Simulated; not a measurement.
## Electronic structure of AlN in real space

```xyz
4
Lattice="-2.1269 2.1269 0.0000 2.2429 2.2429 0.0000 0.0000 0.0000 -4.3698" Properties=species:S:1:pos:R:3 pbc="T T T"
Al    0.0580    2.1849   -2.2000
Al    0.0000    0.0000   -0.0152
N    -1.0634    1.0634   -3.2622
N     1.1214    1.1214   -1.0773
```

Space group Imm2; a cell that goes back to a database of computed crystals (as listed there, or changed since), not necessarily the ambient phase; started from the database structure prototype, which need not be the ambient phase; changed on purpose from its base cell (shear xy strain +5.3%).

These are results of DFT, HSE06, plane waves, PAW, not measurements.

The density is the valence pseudo-density of a PAW calculation; it isn't the true density close to the nuclei.

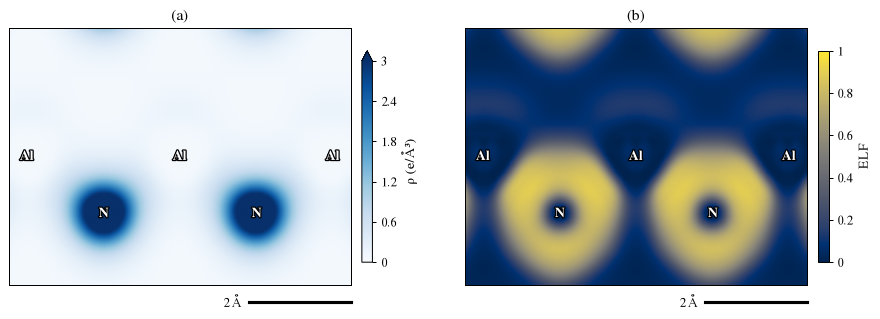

Figure 1. (a) valence electron density; (b) electron localisation function on the (010) plane of the conventional cell.

Q: Describe what can be read from this map.

A: The section cuts through Al and N sites. Al–N (1.88 Å): ρ at the midpoint is about 0.71 e/Å³; the ELF peaks at about 0.90 in the valence shell of N, 0.8 Å from its nucleus, and is about 0.85 at the midpoint. Between the atoms the lowest density in this plane is 0.05 e/Å³.

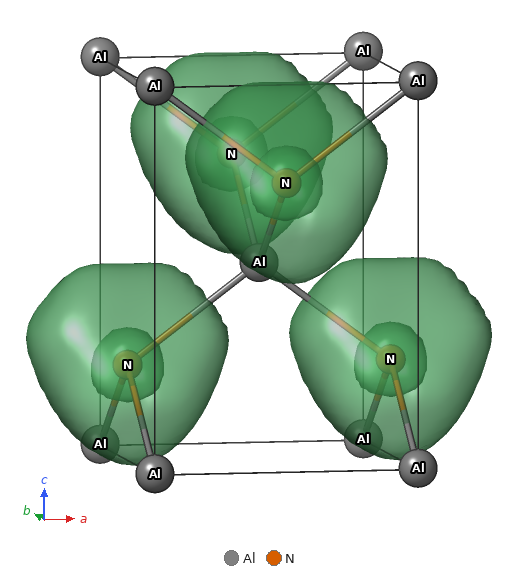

Figure 2. Isosurface of the electron localisation function at 0.65 (green), seen slightly off an axis. Only the valence region is drawn (cores and ρ < 0.01 e/Å³ removed). Sticks mark near contacts.

Q: Identify the bonds, lone pairs and shells in this picture.

A: At this value the surface marks out two regions on N in which the atom's valence shell and bonds are merged, counted in one cell of 4 atoms. Any copies at cell faces, edges or corners count once.

Q: Does the calculation give a band gap?

A: It is gapped, with a Kohn–Sham gap of 4.2 eV on the k-point mesh, an upper bound to the gap of this method.

The HSE06 single point behind this (2 atoms in its input) took 13 s (wall time) on 4 threads of Intel Xeon 6975P-C (Granite Rapids), with a peak memory of 1.2 GiB. The command was `dft run input.yaml --threads 4 --pin off --max-ram 5529MiB --backend cpu --events-out ev --progress --plain --runs-dir out`. The host was shared, so the time is rough. The program was a development build.
